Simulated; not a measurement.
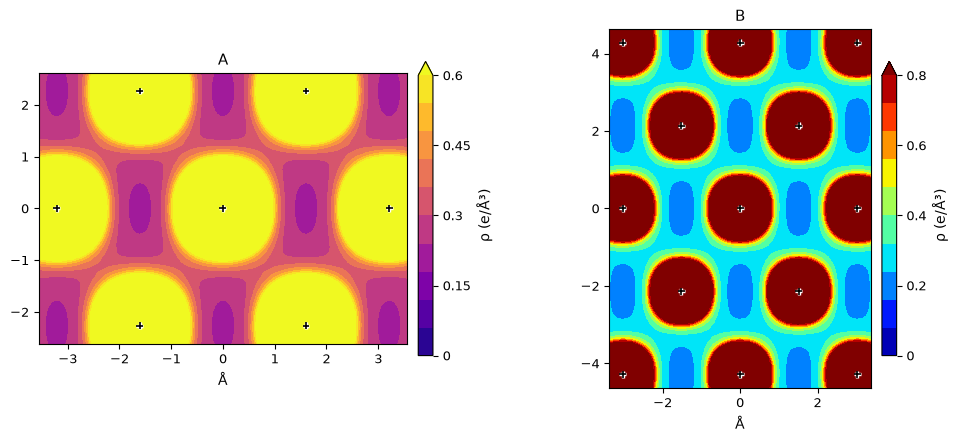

The valence electron density of 2 systems, each on a plane through atoms (crosses mark nuclei in the plane).

The calculation used Kohn-Sham DFT of a periodic cell, r2SCAN, built-in PAW.

System 1: Mo, the (011̄) plane of the conventional cell. Space group Im-3m; a cell that goes back to a database of computed crystals (as listed there, or changed since), not necessarily the ambient phase; computed pressure about −14 GPa in this cell.

```yaml
crystal:
  lattice:
    - [3.20930, 0.00000, 0.00000]
    - [0.00000, 3.20930, 0.00000]
    - [0.00000, 0.00000, 3.20930]
  atoms:
    - { symbol: Mo, position: [0.00000, 0.00000, 0.00000] }
    - { symbol: Mo, position: [0.50000, 0.50000, 0.50000] }
```

System 2: Cr, the (11̄0) plane of the conventional cell. Space group Im-3m; a cell that goes back to a database of computed crystals (as listed there, or changed since), not necessarily the ambient phase; computed pressure about −37 GPa in this cell; the program warned that a starting moment wasn't kept; spin-polarised, but the moments vanished.

```
Cr
1.0
     3.02713    0.00000    0.00000
     0.00000    3.02713    0.00000
     0.00000    0.00000    3.02713
Cr
2
Direct
  0.00000 0.00000 0.00000
  0.50000 0.50000 0.50000
```

### Which map belongs to which system?

Panel A is system 1, Mo: the plane holds Mo. Mo–Mo (2.78 Å): ρ is about 0.35 e/Å³ halfway. Panel B is system 2, Cr: the plane holds Cr. Cr–Cr (2.62 Å): ρ at the midpoint is about 0.3 e/Å³.

Of two timed runs behind this (r2SCAN single point), the shorter took 2.3 s of wall time and the longer 7.1 s, on one thread of Intel Xeon at 2.3 GHz. Launch command: `dft run input.yaml --threads 1 --pin off --max-ram 3584MiB --backend cpu --events-out ev --progress --plain --runs-dir out`. The hosts were shared, so the times are rough. The program was a development build.
